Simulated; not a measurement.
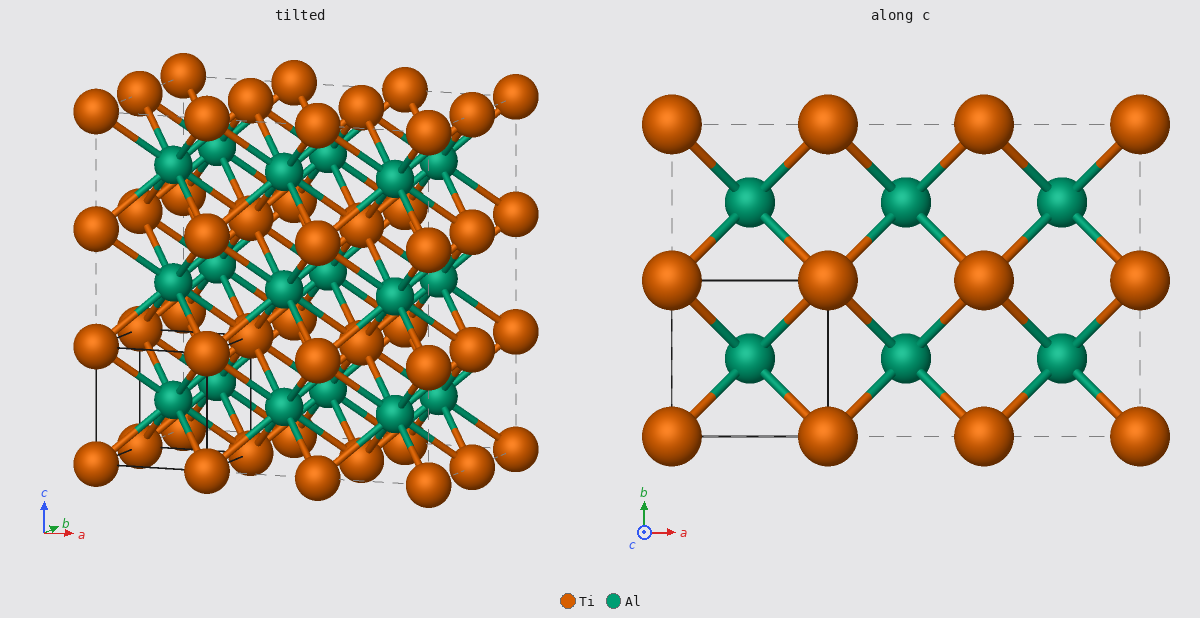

An orthographic ball-and-stick view of the structure, slightly off an axis and along the c axis. Shown are 3×2×3 repeats of the conventional unit cell, one of them outlined in solid lines.

TiAl, space group Pm-3m (No. 221), a = 3.32 Å, b = 3.32 Å, c = 3.32 Å, α = 90.00°, β = 90.00°, γ = 90.00°.

Run with an electronic-structure code, DFT PBEsol, scalar-relativistic, plane waves, PAW and these settings: 420 eV cutoff, k-point mesh 14×14×14, Gaussian smearing of 0.1 eV, no spin polarisation.

Question: Metal or not?

Answer: No gap: in this calculation bands cross the Fermi level.

Question: Would the cell expand or shrink if it could?

Answer: The computed pressure is -13.2 GPa (stretched: it would shrink).

The model was built from a structure listed in the Materials Project. The cell was then strained or its atoms displaced on purpose. A calculation with the program used it as input.

At this level of theory the cell isn't at rest (stretched, at -13 GPa), so its distances can differ from those at equilibrium, the more so the softer the solid.

Timing: the PBEsol single point behind this (2 atoms in its input) took 4 s (wall time) on one thread (processor not recorded). The program was a development build.
